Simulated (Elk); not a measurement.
Start from this file.

```xyz
2
Lattice="2.5330 0.0000 0.0000 0.0000 2.5330 0.0000 0.0000 0.0000 3.5820" Properties=species:S:1:pos:R:3 pbc="T T T"
Fe    0.0000    0.0000    0.0000
Ni    1.2665    1.2665    1.7910
```

Summarise the structure in words.

Answer. The material is FeNi. The symmetry is that of P4/mmm (No. 123), on a primitive tetragonal lattice. Type of structure: CuAu (L1₀) type. The cell has 2 atoms, namely 1 Fe, 1 Ni. About every Fe there are eight Ni and four Fe in a cuboctahedral arrangement (2.53 Å to Ni, 2.53 Å to Fe). Ni bonds to eight Fe and four Ni in a cuboctahedral arrangement (2.53 Å to Fe, 2.53 Å to Ni). The bonds build a three-dimensional framework.

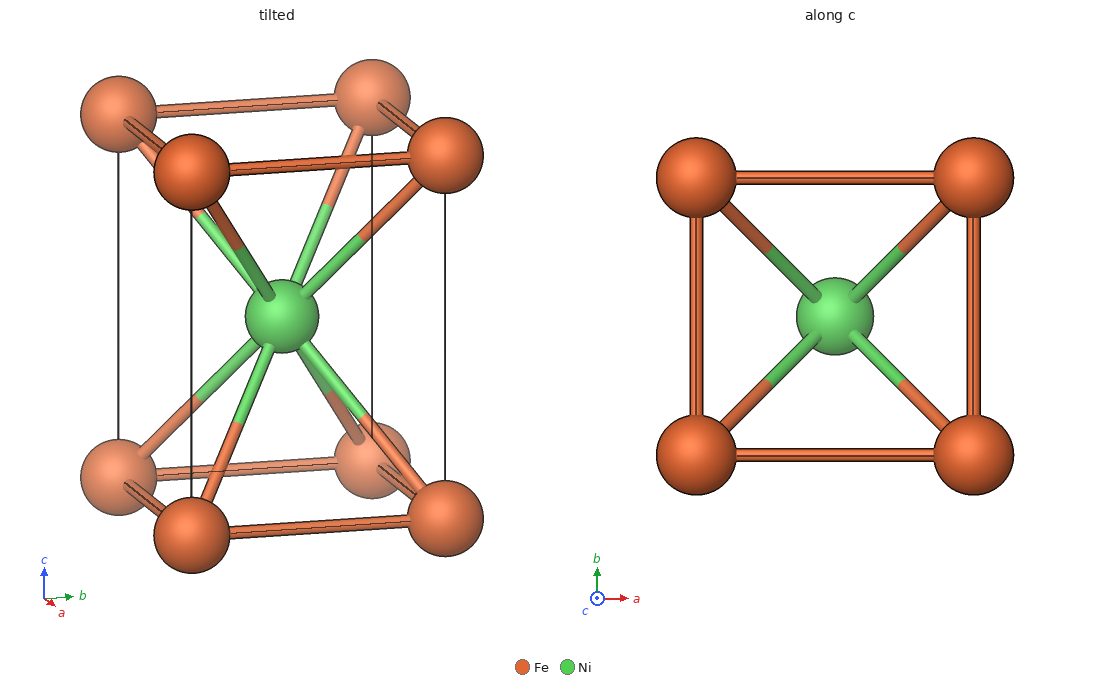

Crystal structure, ball-and-stick style, seen slightly off an axis and along the c axis. The wireframe shows the conventional unit cell. Colours: iron orange, nickel green.

The structure was taken from a structure as deposited in the Crystallography Open Database. Earlier steps of the study may have refined or changed the cell and positions. Elk was used for an electronic-structure calculation on it.

Cost: the Elk run behind this (2 atoms in its input) took 5.2 min on one thread of Arm Neoverse N1. Command: `OMP_NUM_THREADS=1 elk`. The host was shared, so the time is rough.
